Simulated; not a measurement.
# CuCl2: a relaxation, part 2 of 3

The task: find the equilibrium cell of CuCl2, and whether it has a gap.

DFT PBEsol, scalar-relativistic, plane waves, PAW. Earlier steps stand in the parts before.

## (3) The relaxation

File input.yaml:

```yaml
crystal:
  lattice:
    - [3.4519, -1.64975, 0.0]
    - [3.4519, 1.64975, 0.0]
    - [-3.26775, 0.0, 5.77461]
  atoms:
    - { symbol: Cu, position: [0.0, 0.0, 0.0], spin: 0.53 }
    - { symbol: Cl, position: [0.7246, 0.7246, 0.2294], spin: 0.19 }
    - { symbol: Cl, position: [0.2754, 0.2754, 0.7706], spin: 0.19 }
basis:
  ecutwfc: 420
kpoints:
  mp_grid: { grid: [14, 14, 8] }
hamiltonian:
  xc: pbesol
scf:
  occupations: { method: gaussian, width: 0.1 }
output:
  forces: true
  stress: true
  eigenvalues: true
  populations: true
  write_density: true
  write_potential: true
  elf: true
  volumetric_format: npy
magnetization:
  spin_polarized: true
relax:
  adjacent_minimum: "off"
  f_tol: 0.005
  max_steps: 80
  cell: { stress_tol: 0.05 }
```

On the command line:

```
$ dft run input.yaml --threads 1 --pin off --max-ram 1331MiB --backend cpu --events-out ev --progress --plain --runs-dir out
```

The program printed:

```text
Warning: RAYON_NUM_THREADS=1 ignored (pool sized by the plan → 1); use --threads N
Engine: dft, aarch64-unknown-linux-gnu
Pseudopotentials: kind: paw
Pseudopotential: Cu, paw, valence charge 19, recommended cutoff 420 eV (normal), Cu.paw
Pseudopotential: Cl, paw, valence charge 7, recommended cutoff 420 eV (normal), Cl.paw
Functional definition: PBEsol
  exchange = pbesol_x
  correlation = pbesol_c
Crystal: 3 atoms, lattice volume = 65.770 Å³
Basis set: ecut = 420 eV, 1287 PW (Γ), exchange–correlation on 54×54×90 points (8 copies of the dense FFT grid, shifted against one another)
Bands: 21, of which v1, the nominal top of the filled ones, is band 17 counted from 1 (16 counted from 0)
Symmetry: 4 space group operations
Space group: C2/m (ITA 12), of the structure as read, at distance tolerance 4.0e-5 Å
Magnetic group: BNS 12.58 (UNI 65), of the structure as read, at distance tolerance 4.0e-5 Å
k-points: 429 of 1568
Non-local potential: Cu, projectors of the file, l = 0: 3, l = 1: 2, l = 2: 3, l = 3: 1
Non-local potential: Cl, projectors of the file, l = 0: 2, l = 1: 2, l = 2: 2
PAW form: soft (Blöchl's): semilocal exchange-correlation on the pseudo side does not see the compensation charge
PAW frozen core: Cu, regenerated for the run's functional, and the local potential with it (the file was generated under x = pbe(κ = 0.804, μ = 0.2195149727645171), c = pbe(β = 0.06672455060314922))
PAW frozen core: Cl, regenerated for the run's functional, and the local potential with it (the file was generated under x = pbe(κ = 0.804, μ = 0.2195149727645171), c = pbe(β = 0.06672455060314922))
PAW one-centre angular grid: Cu, 590 points (default); XC on 64 Gauss nodes
PAW one-centre angular grid: Cl, 110 points (default); XC on 64 Gauss nodes
Initial density: superposition of atomic densities (chi_scale 0.1, normalization cell, long waves kept (reshape's long-wave potential 0.19 eV rms))
Starting moments: Σ|m| = 0.91 μB on 3 of 3 sites
Initial wavefunctions: pseudopotential atomic-orbital guess
Functional: x = pbesol(κ = 0.804, μ = 0.12345679012345678), c = pbesol(β = 0.046)
SCF iter   1: F=—  HF=-8713.153769 eV  |F-HF|=—  |Δ(HF+E_count)|=         —  Δρ=6.92e-2 (↑2.48e-2 ↓6.92e-2)  dr2=6.95e0  dr2_m=4.32e-1  M=0.307 μB ∫|m|=0.331 μB  β_m=0.30  ethr=3.10e-3  ⟨swp⟩=5.2  Hψ=79895  notcnv=0
preconditioner: auto → Kerker (q_TF=auto, 2.432 Å⁻¹)  [metal: Δε(μ)=0.000 eV  Ē_g=11.992 eV  σ=0.100 eV  W_gap=0.00  n_scr=18 (ndim 8)  ℏωp=22.9 eV  f_vac=0.122  D(μ)=2.48/eV (n_scr^D=18)]
spin=Collinear: Kerker preconditioning applied to the charge; magnetization (m = ρ↑ − ρ↓) channel mixes plain (no charge-response kernel on spin).
SCF iter   2: F=—  HF=-8712.107015 eV  |F-HF|=—  |Δ(HF+E_count)|=    1.05e0  Δρ=2.12e-2 (↑2.04e-2 ↓2.12e-2)  dr2=1.39e0  dr2_m=1.01e-1  M=0.379 μB ∫|m|=0.405 μB  β_m=0.30  ethr=3.10e-3  ⟨swp⟩=3.0  Hψ=44185  notcnv=0  defer=58
SCF iter   3: F=—  HF=-8711.899885 eV  |F-HF|=—  |Δ(HF+E_count)|=   2.07e-1  Δρ=1.47e-2 (↑1.23e-2 ↓1.47e-2)  dr2=7.34e-1  dr2_m=4.30e-2  M=0.392 μB ∫|m|=0.418 μB  β_m=0.30  ethr=3.10e-3  ⟨swp⟩=2.8  Hψ=34702  notcnv=0  defer=58
SCF iter   4: F=—  HF=-8711.837463 eV  |F-HF|=—  |Δ(HF+E_count)|=   6.24e-2  Δρ=1.19e-2 (↑9.53e-3 ↓1.19e-2)  dr2=2.23e-1  dr2_m=8.79e-3  M=0.484 μB ∫|m|=0.511 μB  β_m=0.30  ethr=2.22e-3  ⟨swp⟩=3.0  Hψ=32138  notcnv=0  defer=58
SCF iter   5: F=—  HF=-8711.807788 eV  |F-HF|=—  |Δ(HF+E_count)|=   2.97e-2  Δρ=6.44e-3 (↑5.23e-3 ↓6.44e-3)  dr2=7.40e-2  dr2_m=3.87e-3  M=0.477 μB ∫|m|=0.504 μB  β_m=0.30  ethr=6.77e-4  ⟨swp⟩=2.5  Hψ=35048  notcnv=0  defer=6
SCF iter   6: F=—  HF=-8711.784527 eV  |F-HF|=—  |Δ(HF+E_count)|=   2.33e-2  Δρ=4.99e-3 (↑4.99e-3 ↓2.42e-3)  dr2=1.07e-2  dr2_m=5.19e-3  M=0.528 μB ∫|m|=0.556 μB  β_m=1.00  ethr=2.24e-4  ⟨swp⟩=2.0  Hψ=26479  notcnv=0  defer=6
SCF iter   7: F=—  HF=-8711.822259 eV  |F-HF|=—  |Δ(HF+E_count)|=   3.77e-2  Δρ=7.70e-3 (↑6.19e-3 ↓7.70e-3)  dr2=9.38e-2  dr2_m=5.09e-4  M=0.540 μB ∫|m|=0.574 μB  β_m=0.30  ethr=3.25e-5  ⟨swp⟩=2.0  Hψ=39829  notcnv=0  defer=17
SCF iter   8: F=—  HF=-8711.812785 eV  |F-HF|=—  |Δ(HF+E_count)|=   9.47e-3  Δρ=4.17e-3 (↑4.17e-3 ↓1.09e-3)  dr2=8.35e-3  dr2_m=2.89e-3  M=0.589 μB ∫|m|=0.623 μB  β_m=1.00  ethr=3.25e-5  ⟨swp⟩=2.1  Hψ=29584  notcnv=0  defer=17
SCF iter   9: F=—  HF=-8711.812101 eV  |F-HF|=—  |Δ(HF+E_count)|=   6.84e-4  Δρ=2.37e-3 (↑2.37e-3 ↓2.22e-3)  dr2=2.27e-4  dr2_m=3.12e-3  M=0.643 μB ∫|m|=0.680 μB  β_m=1.00  ethr=2.53e-5  ⟨swp⟩=2.6  Hψ=28910  notcnv=0  defer=17
SCF iter  10: F=—  HF=-8711.814709 eV  |F-HF|=—  |Δ(HF+E_count)|=   2.61e-3  Δρ=3.92e-3 (↑1.24e-3 ↓3.92e-3)  dr2=3.95e-3  dr2_m=3.74e-3  M=0.700 μB ∫|m|=0.740 μB  β_m=1.00  ethr=6.87e-7  ⟨swp⟩=2.0  Hψ=32490  notcnv=0  defer=17
SCF iter  11: F=—  HF=-8711.816474 eV  |F-HF|=—  |Δ(HF+E_count)|=   1.77e-3  Δρ=3.00e-3 (↑9.15e-4 ↓3.00e-3)  dr2=2.91e-3  dr2_m=2.03e-3  M=0.747 μB ∫|m|=0.789 μB  β_m=1.00  ethr=6.87e-7  ⟨swp⟩=2.0  Hψ=34994  notcnv=0  defer=18
SCF iter  12: F=—  HF=-8711.818604 eV  |F-HF|=—  |Δ(HF+E_count)|=   2.13e-3  Δρ=1.22e-3 (↑1.11e-3 ↓1.22e-3)  dr2=5.75e-5  dr2_m=7.87e-4  M=0.781 μB ∫|m|=0.826 μB  β_m=1.00  ethr=6.87e-7  ⟨swp⟩=2.1  Hψ=31088  notcnv=0  defer=18
SCF iter  13: F=—  HF=-8711.821366 eV  |F-HF|=—  |Δ(HF+E_count)|=   2.76e-3  Δρ=1.41e-3 (↑1.41e-3 ↓9.40e-4)  dr2=1.09e-4  dr2_m=8.12e-4  M=0.811 μB ∫|m|=0.859 μB  β_m=1.00  ethr=1.74e-7  ⟨swp⟩=2.0  Hψ=32471  notcnv=0  defer=18
SCF iter  14: F=—  HF=-8711.823516 eV  |F-HF|=—  |Δ(HF+E_count)|=   2.15e-3  Δρ=1.66e-3 (↑9.73e-4 ↓1.66e-3)  dr2=4.02e-4  dr2_m=1.01e-3  M=0.840 μB ∫|m|=0.890 μB  β_m=1.00  ethr=1.74e-7  ⟨swp⟩=2.0  Hψ=31876  notcnv=0  defer=18
SCF iter  15: F=—  HF=-8711.825024 eV  |F-HF|=—  |Δ(HF+E_count)|=   1.51e-3  Δρ=1.20e-3 (↑6.00e-4 ↓1.20e-3)  dr2=3.17e-4  dr2_m=4.54e-4  M=0.862 μB ∫|m|=0.914 μB  β_m=0.30  ethr=1.74e-7  ⟨swp⟩=2.0  Hψ=30460  notcnv=0  defer=18
Mixer restart at iter 15: flushing history
spin-set hold released at iteration 15 (site moments' squared step at or under half its running peak, from the soft ceiling on): the magnetisation degrees of freedom join the quasi-Newton model from the next iteration; the mixer history was flushed
SCF iter  16: F=—  HF=-8711.827089 eV  |F-HF|=—  |Δ(HF+E_count)|=   2.07e-3  Δρ=1.39e-3 (↑1.02e-3 ↓1.39e-3)  dr2=2.04e-4  dr2_m=8.49e-4  M=0.875 μB ∫|m|=0.928 μB  β_m=0.39  ethr=1.74e-7  ⟨swp⟩=2.0  Hψ=32148  notcnv=0  defer=18
SCF iter  17: F=—  HF=-8711.830328 eV  |F-HF|=—  |Δ(HF+E_count)|=   3.24e-3  Δρ=2.07e-3 (↑7.20e-4 ↓2.07e-3)  dr2=1.22e-3  dr2_m=1.10e-3  M=0.917 μB ∫|m|=0.975 μB  β_m=0.68  ethr=1.74e-7  ⟨swp⟩=2.5  Hψ=33311  notcnv=0  defer=18
SCF iter  18: F=—  HF=-8711.830802 eV  |F-HF|=—  |Δ(HF+E_count)|=   4.74e-4  Δρ=1.56e-3 (↑7.17e-4 ↓1.56e-3)  dr2=1.88e-3  dr2_m=1.31e-4  M=0.940 μB ∫|m|=1.002 μB  β_m=0.56  ethr=1.74e-7  ⟨swp⟩=3.0  Hψ=40908  notcnv=0  defer=19
SCF iter  19: F=—  HF=-8711.830595 eV  |F-HF|=—  |Δ(HF+E_count)|=   2.07e-4  Δρ=4.68e-4 (↑2.88e-4 ↓4.68e-4)  dr2=1.96e-4  dr2_m=9.10e-6  M=0.937 μB ∫|m|=0.998 μB  β_m=0.78  ethr=1.74e-7  ⟨swp⟩=2.0  Hψ=35125  notcnv=0  defer=39
SCF iter  20: F=—  HF=-8711.830579 eV  |F-HF|=—  |Δ(HF+E_count)|=   1.59e-5  Δρ=1.50e-4 (↑7.95e-5 ↓1.50e-4)  dr2=1.95e-5  dr2_m=1.11e-6  M=0.936 μB ∫|m|=0.998 μB  β_m=0.84  ethr=1.74e-7  ⟨swp⟩=2.0  Hψ=32000  notcnv=0  defer=40
SCF iter  21: F=—  HF=-8711.830579 eV  |F-HF|=—  |Δ(HF+E_count)|=   3.69e-7  Δρ=5.60e-6 (↑5.60e-6 ↓4.70e-6)  dr2=8.83e-8  dr2_m=6.76e-9  M=0.937 μB ∫|m|=0.999 μB  β_m=0.92  ethr=5.92e-8  ⟨swp⟩=2.2  Hψ=26321  notcnv=0  defer=40
SCF iter  22: F=—  HF=-8711.830579 eV  |F-HF|=—  |Δ(HF+E_count)|=   5.48e-8  Δρ=6.68e-6 (↑2.74e-6 ↓6.68e-6)  dr2=7.97e-8  dr2_m=4.53e-9  M=0.937 μB ∫|m|=0.999 μB  β_m=0.96  ethr=2.67e-10  ⟨swp⟩=8.4  Hψ=116199  notcnv=0
iter 23 did not close the SCF: its close was put off until two iterations running show no level that it waits for move by more than its bar (scf_convergence_deferred on its scf_iter line)
SCF iter  23: F=-8711.830579 eV  HF=-8711.830579 eV  |F-HF|=1.31e-9  |Δ(HF+E_count)|=   6.62e-9  Δρ=9.67e-7 (↑9.53e-7 ↓9.67e-7)  dr2=8.04e-9  dr2_m=3.38e-11  M=0.937 μB ∫|m|=0.999 μB  β_m=0.98  ethr=2.41e-10  ⟨swp⟩=7.2  Hψ=99496  notcnv=0
SCF iter  24: F=-8711.830579 eV  HF=-8711.830579 eV  |F-HF|=1.80e-10  |Δ(HF+E_count)|=   1.61e-9  Δρ=8.58e-7 (↑4.40e-7 ↓8.58e-7)  dr2=1.19e-9  dr2_m=1.96e-10  M=0.937 μB ∫|m|=0.999 μB  ethr=2.44e-11  ⟨swp⟩=4.9  Hψ=93130  notcnv=0
SCF 1 converged in 24 iterations: F = -8711.830579 eV  dr2 = 1.19e-9
relax step   1: F+E_penalty+E_count = -8711.83057873 eV  Δ(F+E_penalty+E_count) = +0.000e0 eV  max|allowed force component| = 2.695e-2 eV/Å  Δτ_max = 0.0000 Å  P = -0.169 GPa  Ω = 65.770 Å³  (24 SCF iters, dr2 threshold 1.00e-7 eV, accepted)
[... from here on, the SCF cycles and remarks between the steps are left out ...]
relax step   2: F+E_penalty+E_count = -8711.83211728 eV  Δ(F+E_penalty+E_count) = -1.539e-3 eV  max|allowed force component| = 2.665e-2 eV/Å  Δτ_max = 0.0035 Å  P = -0.072 GPa  Ω = 65.974 Å³  energy of the carried Pulay correction = -3.375e-5 eV  (7 SCF iters, dr2 threshold 3.00e-7 eV, accepted)
relax step   3: F+E_penalty+E_count = -8711.83358407 eV  Δ(F+E_penalty+E_count) = -1.467e-3 eV  max|allowed force component| = 1.666e-2 eV/Å  Δτ_max = 0.0210 Å  P = +0.168 GPa  Ω = 66.944 Å³  energy of the carried Pulay correction = -1.932e-4 eV  (8 SCF iters, dr2 threshold 1.68e-7 eV, accepted)
relax step   4: F+E_penalty+E_count = -8711.83381438 eV  Δ(F+E_penalty+E_count) = -2.303e-4 eV  max|allowed force component| = 5.053e-3 eV/Å  Δτ_max = 0.0087 Å  P = +0.029 GPa  Ω = 67.593 Å³  energy of the carried Pulay correction = -2.986e-4 eV  (8 SCF iters, dr2 threshold 1.63e-7 eV, accepted)
relax step   5: F+E_penalty+E_count = -8711.83385207 eV  Δ(F+E_penalty+E_count) = -3.769e-5 eV  max|allowed force component| = 4.043e-3 eV/Å  Δτ_max = 0.0077 Å  P = +0.021 GPa  Ω = 67.953 Å³  energy of the carried Pulay correction = -3.566e-4 eV  (8 SCF iters, dr2 threshold 2.47e-8 eV, accepted)
relax step   6: F+E_penalty+E_count = -8711.83388384 eV  Δ(F+E_penalty+E_count) = -3.178e-5 eV  max|allowed force component| = 1.290e-3 eV/Å  Δτ_max = 0.0029 Å  P = +0.006 GPa  Ω = 67.996 Å³  energy of the carried Pulay correction = -3.635e-4 eV  (7 SCF iters, dr2 threshold 7.74e-9 eV, accepted)
relax step   7: F+E_penalty+E_count = -8711.83389244 eV  Δ(F+E_penalty+E_count) = -8.595e-6 eV  max|allowed force component| = 1.736e-3 eV/Å  Δτ_max = 0.0038 Å  P = -0.005 GPa  Ω = 68.041 Å³  energy of the carried Pulay correction = -3.709e-4 eV  (9 SCF iters, accepted)
relax step   8: F+E_penalty+E_count = -8711.83431435 eV  Δ(F+E_penalty+E_count) = -4.219e-4 eV  max|allowed force component| = 1.818e-3 eV/Å  Δτ_max = 0.0000 Å  P = -0.002 GPa  Ω = 68.041 Å³  stress off target by 9.03e-3 GPa  SCF on the basis re-selected at this cell (its energy is not comparable with the rows above)  (13 SCF iters)
basis re-selected at this cell: Δ(F+E_penalty+E_count) = -4.219e-4 eV, ΔP = +0.003 GPa vs the last step (what re-selecting the basis moved, of the pressure what is left beyond the Pulay correction that the steps carried, after the strain that the cell walked since its last selection, with what the two solves' SCF thresholds leave and, on support functions, any second-order correction that the steps lacked; it is no measure of the basis error at this ecutwfc). The dense FFT grid was sized anew with the basis: this SCF ran on 27×27×48 points, the steps before it on 27×27×45, so part of this shift can come from that change (see relax.cell in the input reference). This SCF's stress stands 9.03e-3 GPa from its target on what of the cell is left free (relax.cell.stress_tol is 5.00e-2 GPa) and its largest allowed force component is 1.82e-3 eV/Å (relax.f_tol is 5.00e-3 eV/Å): within both
SCF converged after 13 iterations
Magnetization: 0.9370 μB (16.9685 up, 16.0315 down)
Absolute magnetization: 0.9905 μB (∫|ρ↑−ρ↓|, with the PAW one-centre terms)
Spin contamination: 0.0012 ħ² per cell (⟨S²⟩ above its minimum at these occupations)
Per-site moments (μB) at R_I (Å): [(0.4776319966662959, 0.9310383751390874), (0.17508688867640024, 0.9310383751390874), (0.1750868886764002, 0.9310383751390874)]
Free energy (F): -8711.834314 eV
Harris-Foulkes:  -8711.834314 eV  (|F-HF|=1.98e-10)
Internal energy: -8711.829272 eV  (E = F + TS)
E sigma→0 (E₀):  -8711.831793 eV
Entropy (-TS):   -0.005042 eV (-1.681 meV/atom)
Fermi energy:    4.055197 eV
--- Per-component energies (eV) ---
  E_band       = -625.898216
  E_kinetic    = 618.416811
  E_local      = -7441.963106  (includes V_loc(G=0)·N_el)
  E_nonlocal   = 452.522753
  E_hartree    = 3272.769125
  E_xc         = -298.474511
  E_vxc        = -354.819086  (∫ρ·V_xc dr)
  E_paw        = -2910.972315  (= ΣΔE_a)
  E_vpaw       = -445.594290  (= ΣTr[D̂ρ^β])
  E_aug_tail   = 0.000436  (compensation charges beyond the density's cutoff)
  E_ewald      = -2404.491531
  E_core_change = 0.363066  (= ΣΔE_core)
  E_smearing   = -0.005042  (= −TS)
  E_closure    = 0.000000  (closes the sum)
  Σ components = -8711.834314   (vs F -8711.834314, Δ=0.00e0)
--- Forces (eV/Å), atoms counted from 1 ---
  atom   1  Cu     0.00000000     0.00000000     0.00000000
  atom   2  Cl    -0.00181795     0.00000000    -0.00012797
  atom   3  Cl     0.00181795     0.00000000     0.00012797
  max |Σ_I F_I| component: 0.00e0 eV/Å
--- Stress (GPa, compression-positive) ---
       -0.008987       0.000000      -0.000825
        0.000000      -0.003967       0.000000
       -0.000825       0.000000       0.006741
  P = ⅓ Tr σ = -0.0021 GPa (-0.021 kbar)
--- Band table (eV; the first three rows and the last of 858) ---
  k-point 0 ↑: bands = ["-108.2342", "-66.0942", "-66.0730", "-65.0871", "-11.7315", "-10.7914", "-1.5060", "-0.7474", "0.3844", "1.4491", "1.7560", "1.9858", "2.0399", "2.0534", "2.2608", "3.1945", "4.0540", "8.0741", "9.4558", "12.1714", "13.2685"]
  k-point 1 ↑: bands = ["-108.2342", "-66.0942", "-66.0730", "-65.0871", "-11.7214", "-10.8059", "-1.4550", "-0.7466", "0.3912", "1.4461", "1.7560", "1.9307", "1.9819", "2.0737", "2.2306", "3.2092", "4.0575", "8.2124", "9.4797", "12.1353", "13.2337"]
  k-point 2 ↑: bands = ["-108.2342", "-66.0942", "-66.0730", "-65.0871", "-11.6956", "-10.8421", "-1.3223", "-0.7446", "0.4108", "1.4280", "1.6984", "1.7560", "1.9724", "2.0771", "2.1822", "3.2395", "4.0661", "8.5663", "9.5369", "12.0069", "13.1419"]
  k-point 428 ↓: bands = ["-107.6038", "-65.3056", "-65.2846", "-64.8354", "-11.0119", "-10.5469", "-1.2616", "-0.1796", "0.0486", "0.5278", "1.6232", "1.7940", "1.8371", "2.2048", "2.4933", "3.2527", "4.7043", "9.9804", "11.1738", "11.8730", "13.3439"]
--- Relaxed structure (7 steps of the walk, 7 accepted, 1 SCFs on fresh bases) ---
  F+E_penalty+E_count = -8711.83431435 eV   max|allowed force component| = 1.818e-3 eV/Å   (the final SCF, on the basis selected at the relaxed cell)
  cell:  # Å, volume = 68.0412 Å³
    - [3.4414649535993513, -1.6398519070335733, 0.005359042398903555]
    - [3.4414649535993513, 1.6398519070335733, 0.005359042398903555]
    - [-3.2489066086205125, 0.0, 6.023228039879151]
  atoms:
    - { symbol: Cu, position: [-4.463752262242234e-20, -4.463752262242234e-20, -5.006755076610678e-20] }
    - { symbol: Cl, position: [0.7177234664709414, 0.7177234664709414, 0.2226082978043465] }
    - { symbol: Cl, position: [0.28227653352905857, 0.28227653352905857, 0.7773917021956537] }
--- Löwdin populations: 3 sites ---
  site symbol       q [e]    m [muB]
     0     Cu     18.0998     0.4153
     1     Cl      7.3620     0.2602
     2     Cl      7.3620     0.2602
  spilling = 0.005339 (of n_electrons = 33.000000)
```

Wall time 13 min (1 thread of an Arm CPU, shared host); peak memory 1.1 GiB.

The steps of the relaxation:

```csv
step,energy from step 1 (eV/cell),largest force component (eV/Å),pressure (GPa),volume (Å³)
1,0.0000,0.0269,-0.17,65.77
2,-0.0015,0.0267,-0.07,65.97
3,-0.0030,0.0167,0.17,66.94
4,-0.0032,0.0051,0.03,67.59
5,-0.0033,0.0040,0.02,67.95
6,-0.0033,0.0013,0.01,68.00
7,-0.0033,0.0017,-0.01,68.04
8,-0.0037,0.0018,0.00,68.04
```

Step 1 is the start. Step 8 repeats the geometry before it on a plane-wave basis chosen anew for that cell, so its energy need not be comparable with the rows above.

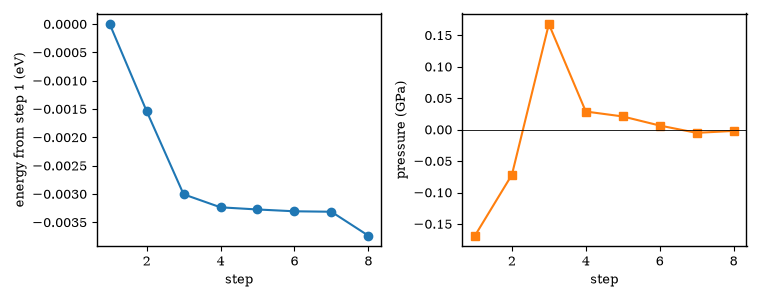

Energy and pressure along the relaxation.

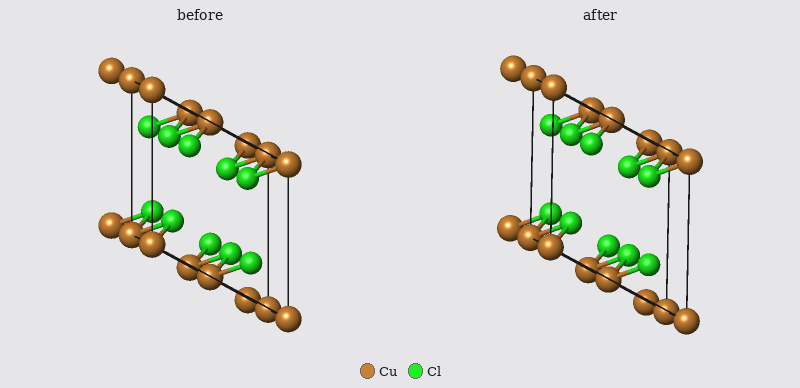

Before and after, at one scale.

Lengths and angles in the start's conventional setting:

|  | before | after | change |
| --- | --- | --- | --- |
| a (Å) | 6.904 | 6.883 | -0.3 % |
| b (Å) | 3.300 | 3.280 | -0.6 % |
| c (Å) | 6.635 | 6.844 | +3.1 % |
| β (°) | 119.50 | 118.25 | -1.0 % |
| volume (Å³/atom) | 21.92 | 22.68 | +3.5 % |
| shortest distance (Å) | 2.262 | 2.257 | -0.2 % |
| space group (0.01 Å) | C2/m | C2/m | same |

The run keeps the 4 symmetry operations of the start, so it could not have lowered the symmetry.

Per atom:

```csv
atom,moment in the atom's sphere (μB),Löwdin electrons
Cu1,0.48,18.10
Cl2,0.18,7.36
Cl3,0.18,7.36
```

The Löwdin counts miss 0.18 of the 33 electrons, which the atomic orbitals do not span, so they are no charges.

The maps below are laid out on this run's own conventional cell (a, b, c = 6.883, 3.280, 6.844 Å).

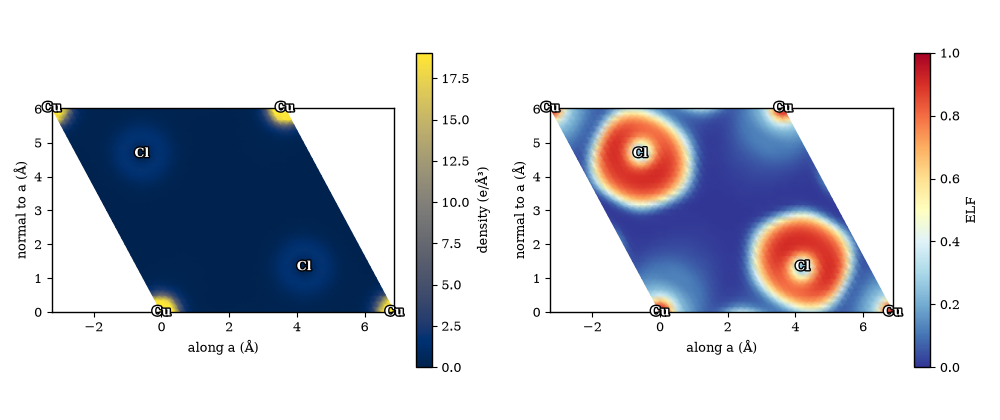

Density (left) and ELF (right) in a lattice plane of the grid's cell (edges 6.88 and 6.84 Å, at 0.000 of the third edge), which holds Cu and Cl. Only atoms in the plane are labelled; the density scale stops at 19.04 e/Å³. Both are smooth fields of the valence electrons: close to the nuclei they are not physical.

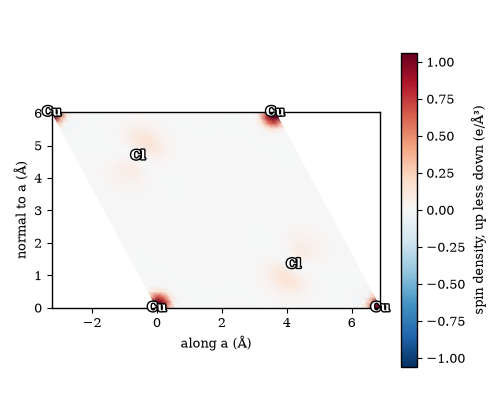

Spin density in a lattice plane of the grid's cell (edges 6.88 and 6.84 Å, at 0.000 of the third edge), which holds Cu and Cl.

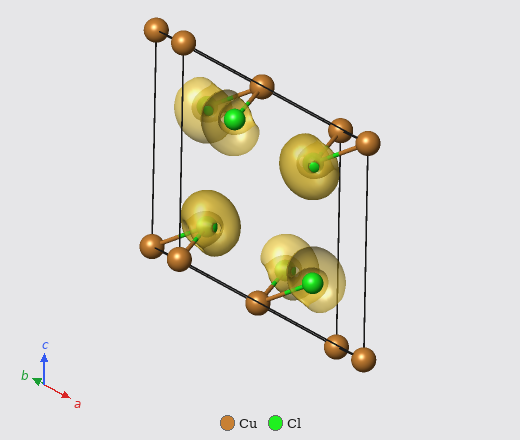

Surface of ELF = 0.84, drawn in one cell.

The highest ELF values outside the cores: 0.91 beside Cl, off the lines to its neighbours, 0.7 Å from Cl; 0.90 in the shell around Cl, 0.8 Å from Cl.

(Part 2 of 3 ends here.)
